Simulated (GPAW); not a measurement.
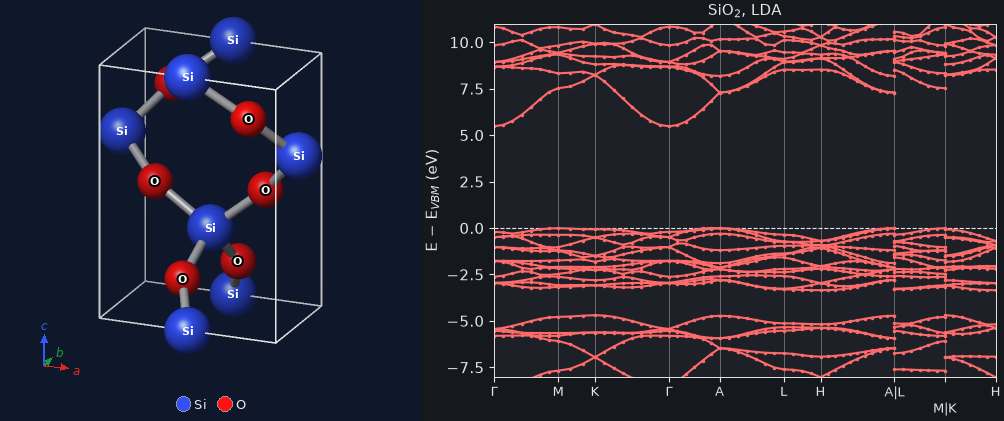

Band structure, beside the structure. Energies are counted from the top of the valence band.

Structure: SiO₂, space group P6_222, 9 atoms in the cell; a = 5.061 Å, c = 5.541 Å (hexagonal axes).

Level of theory: LDA, the program's PAW data sets (release 1.2.1) made for this functional, no spin polarisation, no spin-orbit coupling, 4×4×3 k mesh, 800 eV cutoff; code GPAW 26.7.0.

Read off the fundamental gap and say whether it is direct.

An insulator. The gap along this path is 5.48 eV and indirect, from the valence-band top between Γ and A to the conduction-band bottom at Γ; the smallest direct gap is 5.68 eV, at Γ. At M the top valence band lies only 0.01 eV lower.

How much do the top valence band and the lowest conduction band disperse along the path?

The top valence band spans 0.7 eV and the lowest conduction band 3.1 eV.

What are the direct gaps at H, Γ and A?

The direct gaps are 9.23 eV at H, 5.68 eV at Γ and 7.30 eV at A.

The k mesh is coarse. LDA, GGA and most meta-GGA functionals understate gaps. The usual form of SiO2 is α-quartz.

The LDA band structure behind this (9 atoms in its input) took 3.9 min of wall time on one thread of AMD EPYC 7R43 (Zen 3). The host was shared with other jobs.
